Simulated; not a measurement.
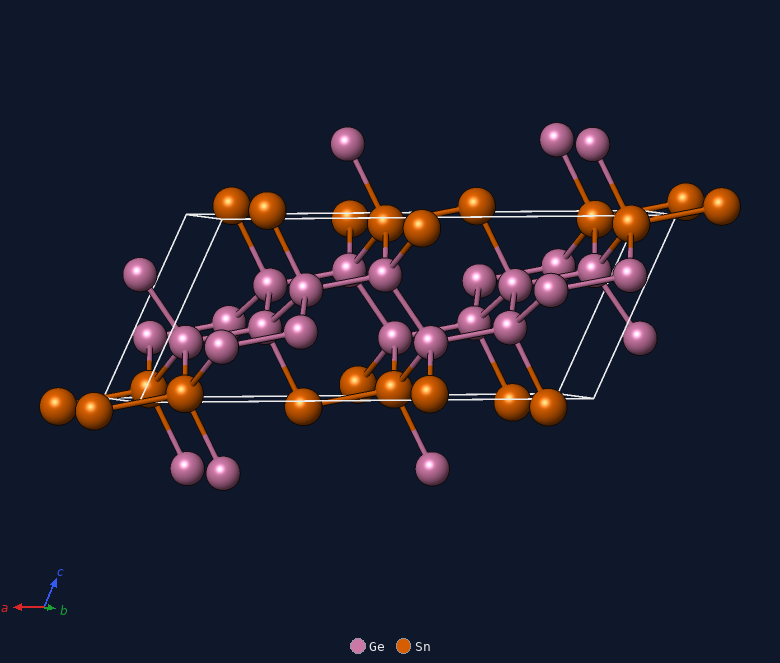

SnGe2 (space group C2/m, No. 12): the geometry relaxed with the program, DFT PBE, scalar-relativistic, plane waves, PAW.

Bonds are taken as Ge–Ge below 2.9 Å, Ge–Sn below 3 Å and Sn–Sn below 3.2 Å. Simplification: prune 0- and 1-connected atoms, fold 2-connected ones into links.

**What kind of net remains, and which atoms are its nodes?**

A uninodal 4-connected, three-periodic net: Ge and Sn are 4-connected nodes.

**Does the net have a name?**

It is the dia net, known from diamond, zinc blende and cristobalite.

**Is the net interpenetrated?**

It is a single net, without interpenetration.

**Give the first ten terms of the coordination sequence (nodes one, two, three … edges away).**

Ge and Sn: 4, 12, 24, 42, 64, 92, 124, 162, 204, 252.

The simplified net, drawn on the atoms' positions. Nodes are coloured by element. Edges to nodes outside the piece are drawn as stubs.

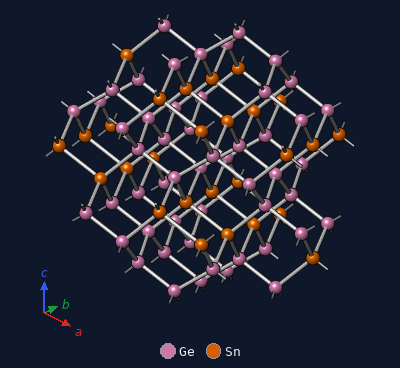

Timing: the PBE cell relaxation behind this (6 atoms in its input) took 4.1 min of wall time on one thread of Intel Xeon 6975P-C (Granite Rapids), with a peak memory of 1.1 GiB. The host was shared with other jobs. The program was a development build.
